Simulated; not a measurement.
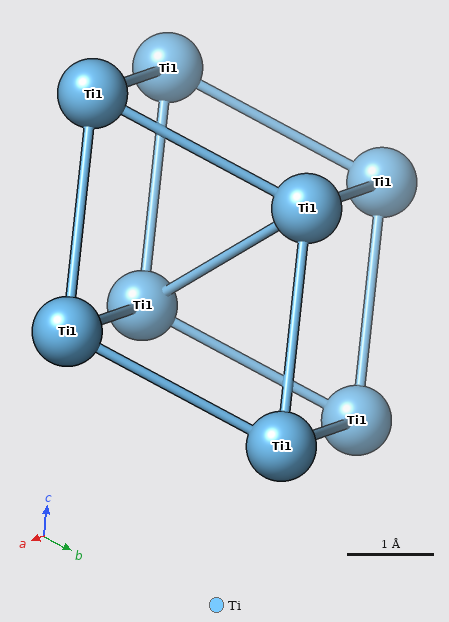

Fig. 1: The structure as given in the input (ball-and-stick view of the cell of the calculation, seen slightly off an axis; atoms are numbered from 1 in the order of the input).

## Ti: band-structure calculation

Ti (1 atom in the cell), computed with DFT, PBEsol, all-electron LAPW, scalar-relativistic, no spin polarisation.

The structure derives from an entry of the Crystallography Open Database. It belongs to a series of runs on one base structure; here: equal xy, yz and zx shear strains of -1 %. Figures and captions count atoms from 1; the log counts them from 0 in places.

**The program's output**
```
LAPW: plane waves up to 7.791 Å⁻¹, error target 1.0e-3 eV per atom; small_component_spin mean_spin; Ti in spheres of 1.407 Å, 12 of its electrons in bands, Dirac shells [] (how accurate: hamiltonian.pseudopotentials.lapw.basis_error, Limitations)
Engine: dft, x86_64-unknown-linux-gnu
Pseudopotentials: kind: all_electron
Pseudopotential: Ti, LAPW, valence charge 12, lapw/all_electron/scalar/gaussian/Ti, Koelling and Harmon's equation, gaussian nucleus
Functional definition: PBEsol
  exchange = pbesol_x
  correlation = pbesol_c
Crystal: 1 atoms, lattice volume = 17.675 Å³
Basis set: ecut = 231.26753583678797 eV, 141 PW (Γ), exchange–correlation at level 2
Bands: 10, of which v1, the nominal top of the filled ones, is band 6 counted from 1 (5 counted from 0)
Symmetry: 12 space group operations
Space group: R-3m (ITA 166), of the structure as read, at distance tolerance 2.6e-5 Å
k-points: 489 of 4913
Non-local potential: Ti, projectors of the file, none
Initial density: superposition of atomic densities (chi_scale 0.1, normalization cell)
Initial wavefunctions: plane waves of lowest kinetic energy (no species holds an atomic orbital)
Functional: x = pbesol(κ = 0.804, μ = 0.12345679012345678), c = pbesol(β = 0.046)
iter 1 solved again at ethr=6.68e-4 eV; its pass at ethr=1.00e-1 eV (dr2=8.02e-2 eV) is discarded
SCF iter   1: F=—  HF=-23207.646789 eV  |F-HF|=—  |Δ(HF+E_count)|=         —  Δρ=2.43e-2  dr2=8.09e-2  ethr=6.68e-4  ⟨swp⟩=2.8  Hψ=35825  notcnv=0
preconditioner: auto → none  [metal: Δε(μ)=0.004 eV  Ē_g=4.442 eV  σ=0.080 eV  W_gap=0.01  n_scr=0 (ndim 8)  ℏωp=17.7 eV  f_vac=0.000  D(μ)=2.34/eV (n_scr^D=42)]
iter 2 solved again at ethr=6.05e-6 eV; its pass at ethr=6.68e-4 eV (dr2=7.26e-4 eV) is discarded
SCF iter   2: F=—  HF=-23207.488872 eV  |F-HF|=—  |Δ(HF+E_count)|=   1.58e-1  Δρ=2.35e-3  dr2=7.22e-4  ethr=6.05e-6  ⟨swp⟩=2.5  Hψ=26875  notcnv=0
SCF iter   3: F=—  HF=-23207.467354 eV  |F-HF|=—  |Δ(HF+E_count)|=   2.15e-2  Δρ=2.58e-3  dr2=8.96e-4  ethr=6.02e-6  ⟨swp⟩=3.0  Hψ=16169  notcnv=0
SCF iter   4: F=—  HF=-23207.467109 eV  |F-HF|=—  |Δ(HF+E_count)|=   2.45e-4  Δρ=1.81e-4  dr2=4.01e-6  ethr=6.02e-6  ⟨swp⟩=2.0  Hψ=14549  notcnv=0
SCF iter   5: F=—  HF=-23207.467108 eV  |F-HF|=—  |Δ(HF+E_count)|=   1.26e-6  Δρ=2.88e-5  dr2=1.30e-7  ethr=3.34e-8  ⟨swp⟩=2.0  Hψ=14554  notcnv=0
SCF iter   6: F=-23207.467107 eV  HF=-23207.467107 eV  |F-HF|=4.89e-8  |Δ(HF+E_count)|=   1.59e-7  Δρ=4.22e-6  dr2=1.99e-9  ethr=1.08e-9  ⟨swp⟩=2.0  Hψ=14552  notcnv=0
SCF 1 converged in 6 iterations: F = -23207.467107 eV  dr2 = 1.99e-9
```

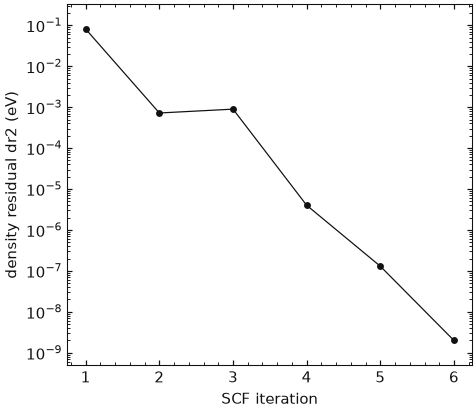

Fig. 2: Convergence of the self-consistent field: density residual dr2 against the SCF iteration. The residual falls almost steadily, with no more than small rises.

```
NSCF: frozen V_eff on 31 k-points
SCF converged after 6 iterations
Free energy (F): -23207.467107 eV
Harris-Foulkes:  -23207.467107 eV  (|F-HF|=4.89e-8)
Internal energy: -23207.416777 eV  (E = F + TS)
E sigma→0 (E₀):  -23207.441942 eV
Entropy (-TS):   -0.050330 eV (-50.330 meV/atom)
Fermi energy:    13.134735 eV
--- Per-component energies (eV) ---
  E_band       = -155.570845
  E_kinetic    = 23426.247474
  E_xc         = -1121.334695
  E_electrostatic = -45512.329557  (all electrons and nuclei)
  E_smearing   = -0.050330  (= −TS)
  E_closure    = 0.000000  (closes the sum)
  E_atoms      = -23200.354998  (free atoms, spherical and without spin; not in F)
  Σ components = -23207.467107   (vs F -23207.467107, Δ=0.00e0)
  Basis errors (estimates in eV, not in F): energy 1.2e-4 per atom: plane waves 1.1e-4 (5.6e-5 summed), levels above the bands 1.2e-44, relativity 3.8e-9, radial functions 1.2e-5, core shells 5.6e-8; eigenvalues (radial functions only) 8.1e-7; not estimated: angular momenta, meshes, grids; target (lapw.basis_error) 1.0e-3; muffin-tin radii Ti 1.407 Å
--- Forces (eV/Å), atoms counted from 1 ---
  atom   1  Ti     0.00000000     0.00000000     0.00000000
  max |Σ_I F_I| component: 3.29e-32 eV/Å
--- Stress (GPa, compression-positive) ---
       -6.503146       0.348152       0.348152
        0.348152      -6.503146       0.348152
        0.348152       0.348152      -6.503146
  P = ⅓ Tr σ = -6.5031 GPa (-65.031 kbar)
--- Band table (eV; the first three rows and the last of 489) ---
  k-point 0: bands = ["-43.1547", "-19.1476", "-19.1476", "-19.1255", "7.2365", "14.0109", "14.1557", "14.1557", "15.8523", "15.8523"]
  k-point 1: bands = ["-43.1504", "-19.1623", "-19.1477", "-19.1414", "7.3545", "14.0509", "14.1013", "14.1929", "15.7833", "15.8535"]
  k-point 2: bands = ["-43.1379", "-19.2233", "-19.1677", "-19.1478", "7.6994", "13.9489", "14.0359", "14.4107", "15.6282", "15.8599"]
  k-point 488: bands = ["-42.9415", "-19.6054", "-19.5752", "-19.5725", "11.1144", "11.1185", "16.8465", "16.8884", "17.0139", "21.0933"]
```

**File bands.tsv**
```
# k_distance	band_0	band_1	band_2	band_3	band_4	band_5	band_6	band_7	band_8	band_9
# fermi_ev = 13.134735
# lock_threshold_ev = 1e-6
# [0, 0, 0] at k_distance = 0.000000
# [0, 0, 0.5] at k_distance = 1.360617
# [-0.5, 0.5, 0.5] at k_distance = 2.707594
# [-0.7524689983, 0.2475310017, 0.2475310017] at k_distance = 4.398832
# [0.2475310017, 0.2475310017, 0.2475310017] at k_distance = 7.120066
# [0, 0, 0] at k_distance = 8.778226
# [-0.5, 0, 0.5] at k_distance = 10.125203
# levels_relative_to = fermi_ev
# free_energy_ev = -23207.467107
# largest_residual_norms_ev = 8.833e-4 1.477e-3 1.385e-3 1.623e-3 1.766e-3 2.294e-3 2.162e-3 1.682e-3 1.827e-3 2.156e-3
0.000000	-56.289476	-32.282340	-32.282340	-32.260185	-5.898190	0.876126	1.020982	1.020982	2.717580	2.717580
0.272123	-56.277152	-32.334823	-32.294183	-32.282472	-5.561284	0.868691	0.918580	1.188303	2.542277	2.722329
0.544247	-56.244760	-32.502634	-32.349745	-32.282849	-4.631578	0.492679	0.680557	1.870567	2.358828	2.756134
0.816370	-56.204465	-32.707095	-32.415635	-32.283370	-3.415219	0.066530	0.353170	2.473720	2.842770	2.857238
1.088494	-56.171653	-32.868861	-32.468231	-32.283831	-2.585282	-0.252283	0.651439	2.644285	2.953606	3.814811
1.360617	-56.159069	-32.929814	-32.488181	-32.284017	-2.408342	-0.368741	1.163320	2.669875	3.007001	4.237505
1.630012	-56.151062	-32.911326	-32.510795	-32.326091	-2.164237	-0.103788	0.459390	2.333556	3.859390	4.205355
1.899408	-56.130051	-32.862735	-32.569498	-32.434904	-1.659566	-0.552750	0.662669	1.825900	4.122081	5.283847
2.168803	-56.103983	-32.802527	-32.640843	-32.566835	-1.564464	-1.362192	1.816547	2.161534	4.021154	6.683974
2.438199	-56.082816	-32.755492	-32.695794	-32.671588	-1.883106	-1.874063	3.110581	3.251061	3.943776	7.779039
2.707594	-56.074712	-32.742902	-32.711149	-32.711149	-2.048738	-2.048738	3.824720	3.824720	3.953981	8.184915
3.045842	-56.088525	-32.720270	-32.720270	-32.654178	-1.786159	-1.786159	2.592644	3.552974	3.552974	8.190547
3.384089	-56.119854	-32.735105	-32.735105	-32.462806	-1.158939	-1.158939	0.496606	3.099717	3.099717	7.993487
3.722337	-56.147371	-32.728338	-32.728338	-32.338128	-0.797892	-0.616877	-0.616877	2.949948	2.949948	7.715195
4.060585	-56.156995	-32.679344	-32.679344	-32.401493	-0.968237	-0.503743	-0.503743	3.067053	3.067053	7.945337
4.398832	-56.153657	-32.607466	-32.589583	-32.589583	-0.633322	-0.633322	-0.540471	3.097967	3.097967	8.897577
4.943079	-56.164679	-32.791927	-32.558741	-32.347292	-1.436115	-0.628666	-0.262274	2.827889	3.104603	5.626892
5.487326	-56.175232	-32.704124	-32.499210	-32.393641	-2.498731	-0.176950	0.690524	1.700483	2.903940	3.604945
6.031573	-56.170630	-32.706515	-32.493303	-32.417245	-2.501229	-0.131030	0.828730	1.587184	2.839903	3.556250
6.575820	-56.157201	-32.818251	-32.549250	-32.362192	-1.429704	-0.628421	-0.163499	2.718073	3.042823	5.629520
7.120066	-56.153657	-32.607466	-32.589583	-32.589583	-0.633322	-0.633322	-0.540471	3.097967	3.097967	8.897577
7.451698	-56.156664	-32.781304	-32.484160	-32.484160	-0.833565	-0.655522	-0.655522	3.000413	3.000413	6.369671
7.783330	-56.181849	-32.784817	-32.389914	-32.389914	-2.304019	-0.348723	-0.348723	2.802114	2.802114	4.317215
8.114962	-56.227000	-32.604619	-32.325228	-32.325228	-4.067160	0.269793	0.269793	2.544884	2.599301	2.599301
8.446594	-56.271154	-32.368539	-32.291923	-32.291923	-5.402071	0.842085	0.842085	1.313264	2.602160	2.602160
8.778226	-56.289476	-32.282340	-32.282340	-32.260185	-5.898190	0.876126	1.020982	1.020982	2.717580	2.717580
9.047621	-56.277950	-32.345299	-32.297873	-32.264255	-5.568358	0.756409	0.931150	1.259005	2.575667	2.731954
9.317017	-56.247663	-32.507674	-32.345324	-32.267846	-4.656786	0.415058	0.623738	1.927133	2.439872	2.788077
9.586412	-56.209998	-32.703732	-32.405427	-32.270285	-3.456466	0.012898	0.287000	2.546998	2.852574	2.917189
9.855808	-56.179338	-32.858846	-32.453865	-32.272007	-2.613829	-0.291522	0.550763	2.698205	3.019474	3.787062
10.125203	-56.167582	-32.917314	-32.472286	-32.272647	-2.422347	-0.402742	1.021312	2.725330	3.077849	4.187108
```

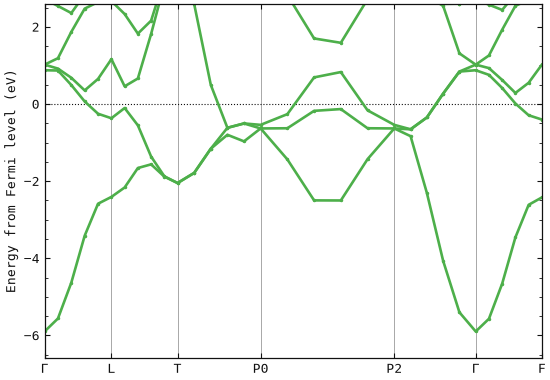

Fig. 3: Band structure along Γ–L–T–P0–P2–Γ–F, with energies from the Fermi level. Bands cross the Fermi level: a metal at this level of theory.

The run was set up as follows.

**The input**
```yaml
crystal:
  lattice:
    - [-1.65741, 1.641, 1.641]
    - [1.641, -1.65741, 1.641]
    - [1.641, 1.641, -1.65741]
  atoms:
    - { symbol: Ti, position: [0.0, 0.0, 0.0] }
kpoints:
  mp_grid: { grid: [17, 17, 17] }
  band_path:
    path:
      - [0.0, 0.0, 0.0]
      - [0.0, 0.0, 0.5]
      - [-0.5, 0.5, 0.5]
      - [-0.7524689983, 0.2475310017, 0.2475310017]
      - [0.2475310017, 0.2475310017, 0.2475310017]
      - [0.0, 0.0, 0.0]
      - [-0.5, 0.0, 0.5]
    npoints: 5
scf:
  occupations: { method: fermi_dirac, width: 0.08 }
hamiltonian:
  xc: pbesol
  pseudopotentials: { kind: all_electron, lapw: { basis_error: 0.001 } }
output:
  forces: true
  stress: true
  eigenvalues: true
```

Command:
```bash
dft run input.yaml --threads 1 --pin off --max-ram 3072MiB --backend cpu --events-out ev --progress --plain --runs-dir out
```

**Key numbers**

| quantity | value |
| --- | --- |
| outcome | converged |
| space group (tolerance 0.01 Å) | R-3m (166) |
| electrons in bands (core shells apart) | 12 |
| free energy | −23207.4671 eV |
| Fermi energy | 13.135 eV |
| pressure | −6.50 GPa |
| electronic character | metal |
| largest force (length of the vector) | under 0.001 eV/Å |
| hardware | 1 thread of Intel Xeon (Sapphire Rapids), 64 GiB of memory available, shared host |
| wall time | 17 s |
| peak memory | 0.47 GiB |

The cell is under a tension of 6.5 GPa at this level, so it is not at its equilibrium volume.
